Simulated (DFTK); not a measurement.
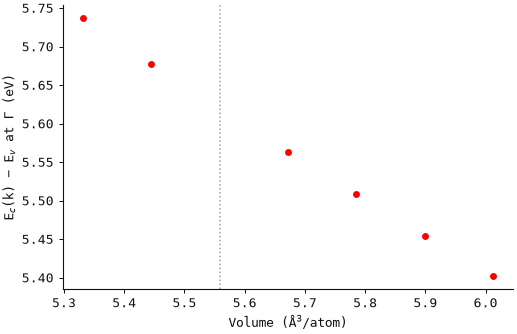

Lowest conduction level at Γ, counted from the valence-band top at Γ. One run is left out (dotted line).

System: diamond-type C, space group Fd-3m, 2 atoms in the primitive cell. The cell is scaled uniformly. DFTK 0.8.2; PBEsol, dojo.nc.sr.pbesol.v0_4_1.standard.upf (PBEsol), no spin polarisation, no spin-orbit coupling, 13×13×13 k mesh, 1116 eV cutoff.

| volume | Γ (eV) | pressure (GPa) |
| --- | --- | --- |
| 5.33 Å³/atom | 5.74 | 27.1 |
| 5.44 Å³/atom | 5.68 | 16.0 |
| 5.67 Å³/atom | 5.56 | −3.2 |
| 5.79 Å³/atom | 5.51 | −11.6 |
| 5.90 Å³/atom | 5.45 | −19.2 |
| 6.01 Å³/atom | 5.40 | −26.1 |

### What does the missing run, at 5.56 Å³/atom, give?

A fit through the other points against the logarithm of the volume gives 5.62 eV at Γ (a straight line). The run itself gives 5.62 eV, within 0.01 eV of the estimate.

### What is the deformation potential dE/d ln V?

A straight line against ln V has a slope of −2.8 eV at Γ.

The smallest gap over all k points computed is 4.20, 4.15, 4.10, 4.05, 4.01, 3.96 and 3.92 eV in turn; it lies up to 1.54 eV under the lowest value plotted. LDA, GGA and most meta-GGA functionals understate gaps. At ambient pressure diamond is metastable; the stable form of carbon is graphite. The lowest empty level at Γ is threefold here, not the s-like one. A mesh with an odd division misses points of the zone boundary, where a smaller gap can lie.

Timing: 7 timed runs behind this (PBEsol single point; inputs of 2 atoms) took 12 to 14 s of wall time each (median 12 s), on one thread of AMD EPYC 9R45 (Zen 5). Launch command: `julia --threads=1 run.jl`. The hosts were shared, so the times are rough.
